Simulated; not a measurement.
**Single-point calculation of TiAl**

TiAl (Cmme, 4 atoms in the cell), computed with DFT PBEsol, scalar-relativistic, plane waves, PAW, no spin polarisation.

The structure derives from an entry of the Crystallography Open Database. It belongs to a series of runs on one base structure; here: mode 5 (165.7 1/cm) frozen in, largest displacement +0.090 A. Figures and captions count atoms from 1; the log counts them from 0 in places.

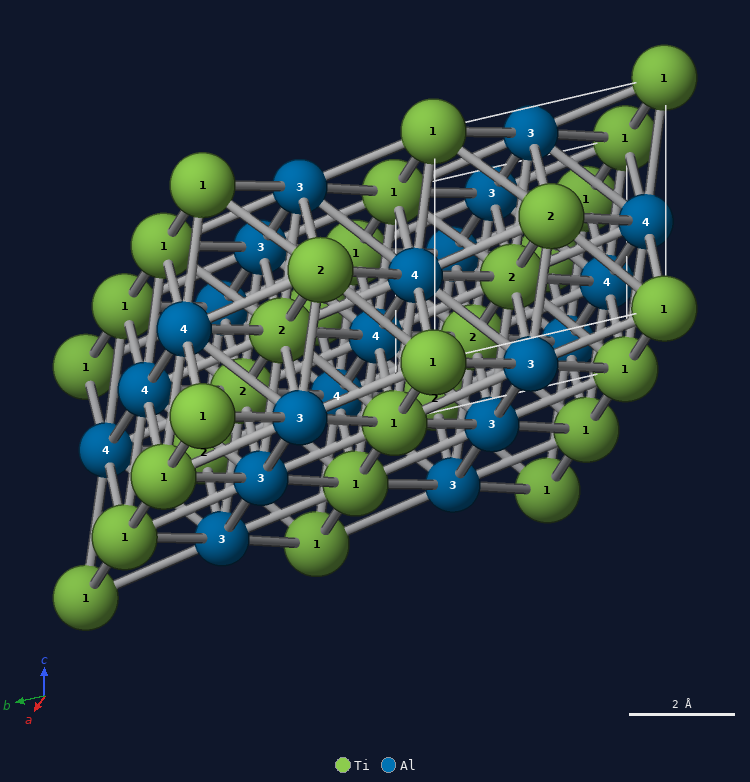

Fig. 1: The structure (ball-and-stick view of the cell of the calculation, repeated 3 × 2 × 1, seen at an oblique angle; atoms are numbered from 1 in the order of the input). An atom can appear more than once, as a periodic image. Near neighbours in the periodic cell (some may lie outside the picture): Ti has 8 Al at 2.78 to 2.87 Å and 4 Ti at 2.80 Å; Al has 4 Al at 2.80 Å and 8 Ti at 2.78 to 2.87 Å.

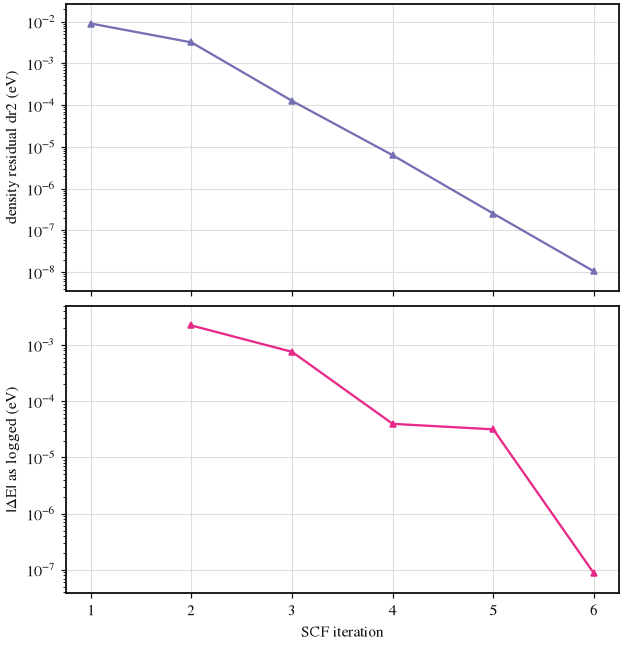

Fig. 2: Convergence of the self-consistent field: density residual dr2 and size of the energy change against the SCF iteration. The residual falls at every step.

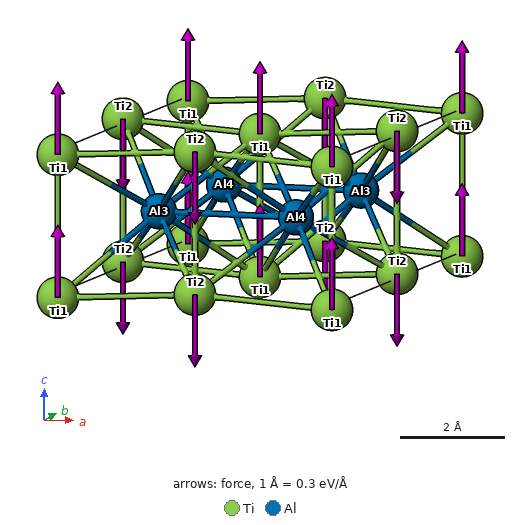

Fig. 3: Forces on the atoms as pink arrows (ball-and-stick view of the cell 2 times as large as that of the calculation, set on its symmetry axes, seen slightly off an axis; atoms are numbered from 1 in the order of the input). The largest act on Ti1, Ti2 (0.43 eV/Å). The geometry is not a stationary point of this energy.

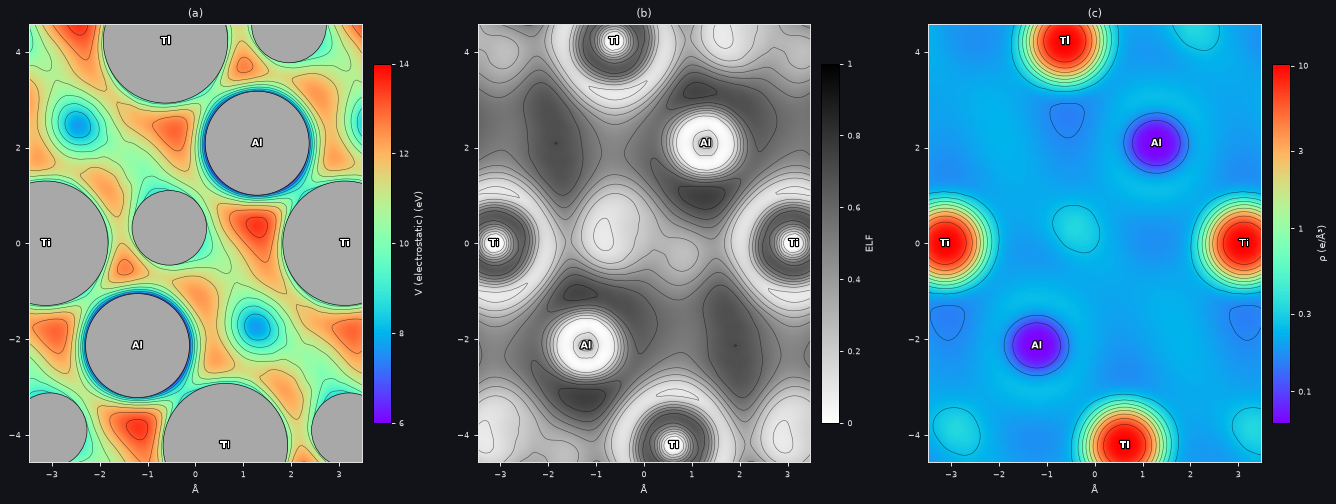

Fig. 4: (a) electrostatic potential (local pseudopotential plus Hartree) felt by an electron; (b) electron localisation function; (c) valence charge density (pseudo) on the (111) plane of the conventional cell. Grey discs, where drawn, cover atomic cores. Atoms in the plane: Ti and Al. Ti–Al (2.78 Å): ρ is about 0.21 e/Å³ halfway; the ELF is about 0.35 at the midpoint, as expected for nearly free electrons, as in a simple metal. Ti–Al (2.87 Å): the density is about 0.2 e/Å³ at the midpoint; the ELF is about 0.40 at the midpoint, as expected for metallic bonding. Away from the nuclei the density in this plane falls to 0.15 e/Å³ at its lowest. The strong features right at Ti lie inside the PAW spheres (semicore, d or f shells) and say nothing about bonding. Outside the cores the potential energy rises away from the atoms and is highest about 1.7 Å from the nearest atoms; outside the discs it spans about 7 eV, and its zero is arbitrary. The plotted fields are those of the smooth pseudo-waves, so they aren't physical inside the PAW spheres.

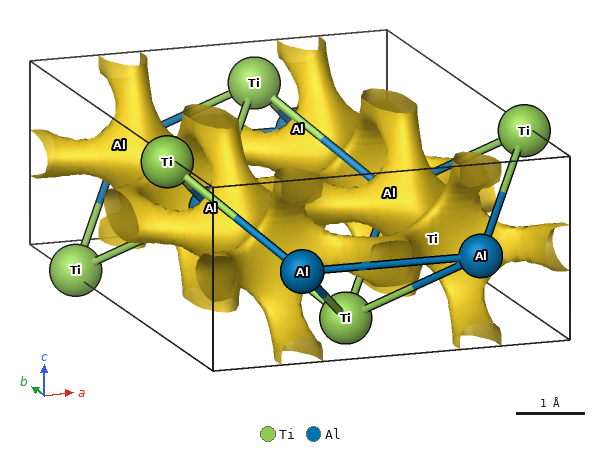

Fig. 5: Isosurface of the ELF at 0.65 (yellow), seen slightly off an axis. Only the valence region is drawn (cores and ρ < 0.01 e/Å³ removed). Sticks mark near contacts. The outline is the cell set on symmetry axes. Along the contacts the grid gives the following. Ti–Al (2.78 Å): the ELF is about 0.35 at the midpoint, which marks metallic bonding. Al–Al (2.80 Å): the ELF peaks at about 0.70 between the atoms.

These pictures come from the run below.

Input file:
```yaml
crystal:
  lattice:
    - [-2.7951585984, 0.0, 0.0]
    - [0.0, 2.7951585984, 4.038740475]
    - [0.0, 2.7951585984, -4.038740475]
  atoms:
    - { symbol: Ti, position: [0.0321985307, 0.0, 0.0] }
    - { symbol: Ti, position: [-0.0321985307, 0.5, 0.5] }
    - { symbol: Al, position: [0.5, 0.5, 0.0] }
    - { symbol: Al, position: [0.5, 0.0, 0.5] }
basis:
  ecutwfc: 420
kpoints:
  mp_grid: { grid: [22, 14, 14] }
hamiltonian:
  xc: pbesol
scf:
  occupations: { method: gaussian, width: 0.15 }
output:
  forces: true
  stress: true
  eigenvalues: true
  write_density: true
  write_potential: true
  elf: true
  volumetric_format: npy
```

Launch command:
```bash
dft run input.yaml --threads 2 --pin off --max-ram 5120MiB --backend cpu --events-out ev --progress --plain --runs-dir out
```

Log:
```
Engine: dft, x86_64-unknown-linux-gnu
Pseudopotentials: kind: paw
Pseudopotential: Ti, paw, valence charge 12, recommended cutoff 420 eV (normal), Ti.paw
Pseudopotential: Al, paw, valence charge 3, recommended cutoff 420 eV (normal), Al.paw
Functional definition: PBEsol
  exchange = pbesol_x
  correlation = pbesol_c
Crystal: 4 atoms, lattice volume = 63.109 Å³
Basis set: ecut = 420 eV, 1237 PW (Γ), exchange–correlation on 40×72×72 points (8 copies of the dense FFT grid, shifted against one another)
Bands: 19, of which v1, the nominal top of the filled ones, is band 15 counted from 1 (14 counted from 0)
Symmetry: 8 space group operations
Space group: Cmme (ITA 67), of the structure as read, at distance tolerance 4.0e-5 Å
k-points: 684 of 4312
Non-local potential: Ti, projectors of the file, l = 0: 3, l = 1: 2, l = 2: 3, l = 3: 1
Non-local potential: Al, projectors of the file, l = 0: 2, l = 1: 2, l = 2: 1
PAW form: soft (Blöchl's): semilocal exchange-correlation on the pseudo side does not see the compensation charge
PAW frozen core: Ti, regenerated for the run's functional, and the local potential with it (the file was generated under x = pbe(κ = 0.804, μ = 0.2195149727645171), c = pbe(β = 0.06672455060314922))
PAW frozen core: Al, regenerated for the run's functional, and the local potential with it (the file was generated under x = pbe(κ = 0.804, μ = 0.2195149727645171), c = pbe(β = 0.06672455060314922))
PAW one-centre angular grid: Ti, 590 points (default); XC on 64 Gauss nodes
PAW one-centre angular grid: Al, 110 points (default); XC on 64 Gauss nodes
Initial density: superposition of atomic densities (neutral atoms: chi_scale 0, normalization atom), corrected by the library's trained network
Initial wavefunctions: pseudopotential atomic-orbital guess
Functional: x = pbesol(κ = 0.804, μ = 0.12345679012345678), c = pbesol(β = 0.046)
SCF iter   1: F=—  HF=-5998.515713 eV  |F-HF|=—  |Δ(HF+E_count)|=         —  Δρ=4.34e-3  dr2=9.04e-3  ethr=1.77e-3  ⟨swp⟩=5.3  Hψ=61264  notcnv=0
preconditioner: auto → Kerker (q_TF=auto, 2.410 Å⁻¹)  [metal: Δε(μ)=0.002 eV  Ē_g=4.036 eV  σ=0.150 eV  W_gap=0.01  n_scr=10 (ndim 8)  ℏωp=17.5 eV  f_vac=0.000  D(μ)=3.61/eV (n_scr^D=36)]
SCF iter   2: F=—  HF=-5998.513480 eV  |F-HF|=—  |Δ(HF+E_count)|=   2.23e-3  Δρ=2.16e-3  dr2=3.20e-3  ethr=3.01e-5  ⟨swp⟩=1.4  Hψ=20112  notcnv=0
SCF iter   3: F=—  HF=-5998.512723 eV  |F-HF|=—  |Δ(HF+E_count)|=   7.57e-4  Δρ=4.69e-4  dr2=1.27e-4  ethr=1.07e-5  ⟨swp⟩=2.2  Hψ=17116  notcnv=0
SCF iter   4: F=—  HF=-5998.512684 eV  |F-HF|=—  |Δ(HF+E_count)|=   3.96e-5  Δρ=8.94e-5  dr2=6.34e-6  ethr=4.24e-7  ⟨swp⟩=2.9  Hψ=23868  notcnv=0
SCF iter   5: F=—  HF=-5998.512715 eV  |F-HF|=—  |Δ(HF+E_count)|=   3.16e-5  Δρ=2.22e-5  dr2=2.54e-7  ethr=2.11e-8  ⟨swp⟩=2.0  Hψ=17309  notcnv=0
SCF iter   6: F=-5998.512715 eV  HF=-5998.512715 eV  |F-HF|=5.67e-9  |Δ(HF+E_count)|=   8.69e-8  Δρ=4.49e-6  dr2=1.05e-8  ethr=3.33e-10  ⟨swp⟩=7.3  Hψ=71297  notcnv=0
SCF 1 converged in 6 iterations: F = -5998.512715 eV  dr2 = 1.05e-8
  greatest PAW one-centre occupation: 0.999 electrons in one spin orbital (limit 2), on the Ti atom at site 1 (counted from 0), in its partial waves of l = 0
SCF converged after 6 iterations
Free energy (F): -5998.512715 eV
Harris-Foulkes:  -5998.512715 eV  (|F-HF|=5.67e-9)
Internal energy: -5998.471460 eV  (E = F + TS)
E sigma→0 (E₀):  -5998.492088 eV
Entropy (-TS):   -0.041255 eV (-10.314 meV/atom)
Fermi energy:    11.244799 eV
--- Per-component energies (eV) ---
  E_band       = -318.464895
  E_kinetic    = 594.810554
  E_local      = -2129.262779  (includes V_loc(G=0)·N_el)
  E_nonlocal   = 41.173736
  E_hartree    = 914.211389
  E_xc         = -273.983054
  E_vxc        = -303.636873  (∫ρ·V_xc dr)
  E_paw        = -2955.865417  (= ΣΔE_a)
  E_vpaw       = -349.971654  (= ΣTr[D̂ρ^β])
  E_aug_tail   = 0.000226  (compensation charges beyond the density's cutoff)
  E_ewald      = -2189.873163
  E_core_change = 0.317047  (= ΣΔE_core)
  E_smearing   = -0.041255  (= −TS)
  E_closure    = 0.000000  (closes the sum)
  Σ components = -5998.512715   (vs F -5998.512715, Δ=0.00e0)
--- Forces (eV/Å), atoms counted from 1 ---
  atom   1  Ti     0.43231169     0.00000000     0.00000000
  atom   2  Ti    -0.43231169     0.00000000     0.00000000
  atom   3  Al     0.00000000     0.00000000     0.00000000
  atom   4  Al     0.00000000     0.00000000     0.00000000
  max |Σ_I F_I| component: 5.55e-17 eV/Å
--- Stress (GPa, compression-positive) ---
       -0.096242       0.000000       0.000000
        0.000000       0.196439       0.000000
        0.000000       0.000000       0.406783
  P = ⅓ Tr σ = 0.1690 GPa (1.690 kbar)
--- Band table (eV; the first three rows and the last of 684) ---
  k-point 0: bands = ["-45.0580", "-44.9918", "-21.6278", "-21.5689", "-21.5184", "-21.1089", "-21.0974", "-21.0537", "2.0955", "6.2704", "8.2730", "9.3054", "10.0104", "10.1347", "10.4135", "10.8999", "12.6196", "13.1261", "13.4644"]
  k-point 1: bands = ["-45.0572", "-44.9926", "-21.6215", "-21.5684", "-21.5191", "-21.1158", "-21.0969", "-21.0541", "2.1333", "6.1791", "8.3446", "9.2681", "9.7047", "10.4245", "10.4285", "10.9068", "12.6388", "13.1421", "13.4806"]
  k-point 2: bands = ["-45.0547", "-44.9951", "-21.6030", "-21.5667", "-21.5212", "-21.1360", "-21.0952", "-21.0553", "2.2461", "5.9329", "8.5058", "9.1648", "9.4167", "10.4563", "10.7090", "10.9258", "12.6936", "13.1895", "13.4968"]
  k-point 683: bands = ["-44.9903", "-44.9282", "-21.6268", "-21.5557", "-21.5522", "-21.5171", "-21.4444", "-21.0625", "6.2809", "7.9992", "8.2515", "10.0400", "10.1300", "10.7783", "10.7965", "10.7997", "11.0188", "11.0392", "12.6861"]
```

Key numbers:

- outcome: converged
- space group (tolerance 0.01 Å): Cmme (67)
- electrons treated: 30
- free energy: −5998.5127 eV
- Fermi energy: 11.245 eV
- gap on the k-point mesh: none (metallic)
- pressure: 0.17 GPa
- largest force (length of the vector): 0.432 eV/Å
- hardware: 2 threads of Intel Xeon @ 2.50GHz (Skylake/Cascade Lake), 192 GiB of memory available, shared host
- wall time: 36 s (CPU time 68 s)
- peak memory: 0.91 GiB
